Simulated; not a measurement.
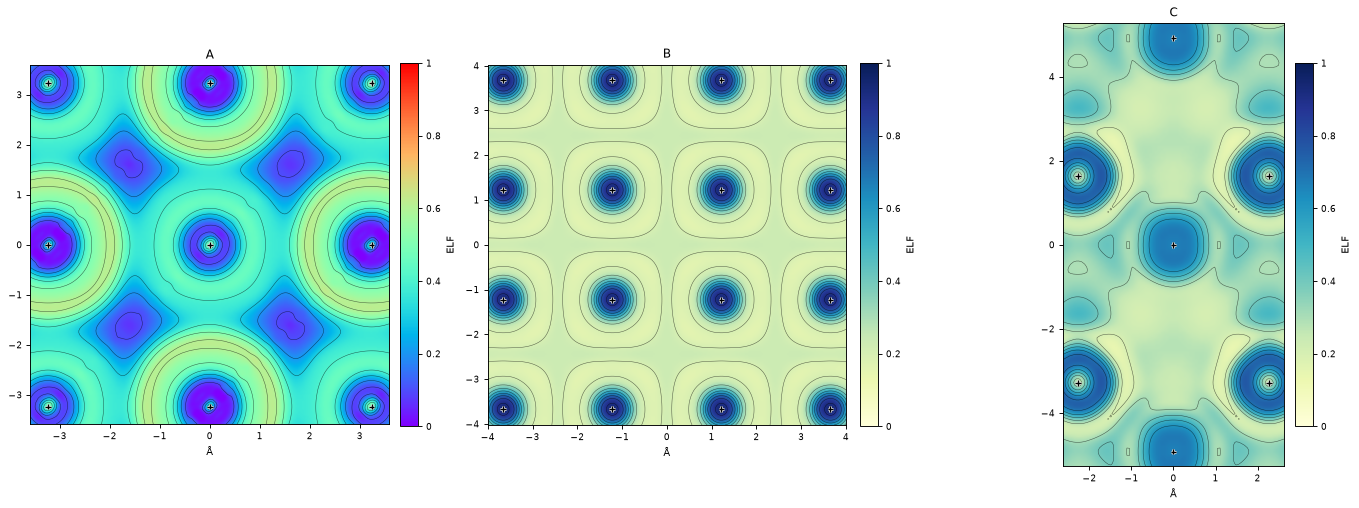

The ELF of 3 systems, each on a plane through atoms (crosses mark nuclei in the plane).

Method: Kohn-Sham DFT of a periodic cell, PBEsol, built-in PAW.

System 1: MoPt, the (110) plane of the conventional cell. Space group P-6m2; a cell that goes back to a database of computed crystals (as listed there, or changed since), not necessarily the ambient phase; computed pressure about −15 GPa in this cell.

System 2: BiTe, the (010) plane of the conventional cell. Space group Fm-3m.

```
Bi Te
1.0
     6.47000    0.00000    0.00000
     0.00000    6.47000    0.00000
     0.00000    0.00000    6.47000
Bi Te
4 4
Direct
  0.00000 0.00000 0.00000
  0.50000 0.50000 0.00000
  0.50000 0.00000 0.50000
  0.00000 0.50000 0.50000
  0.50000 0.00000 0.00000
  0.00000 0.50000 0.00000
  0.00000 0.00000 0.50000
  0.50000 0.50000 0.50000
```

System 3: Cu, the (010) plane of the conventional cell. Space group Cmcm; a cell that goes back to a database of computed crystals (as listed there, or changed since), not necessarily the ambient phase.

Match each panel to its system.

Answer. Panel A is system 2, BiTe: the plane holds Bi and Te. Bi–Te (3.23 Å): the ELF peaks at about 0.60 in the valence shell of Te, 1.3 Å from its nucleus, and drops to about 0.35 between the two atoms. Panel B is system 3, Cu: the plane holds Cu. Cu–Cu (2.45 Å): the ELF is about 0.20 at the midpoint; no shared electron pair shows on this line. Panel C is system 1, MoPt: the plane holds Pt and Mo. Mo–Pt (2.81 Å): the ELF is about 0.35 at the midpoint.

Timing: 3 timed runs behind this (inputs of 2 atoms) took 1.8 to 3 s of wall time each, on 2 threads of Arm Neoverse V1 or Intel Xeon at 2.7 GHz. Launch command: `dft run input.yaml --threads 2 --pin off --max-ram 5632MiB --backend cpu --events-out ev --progress --plain --runs-dir out`. The hosts were shared, so the times are rough. The program was a development build.
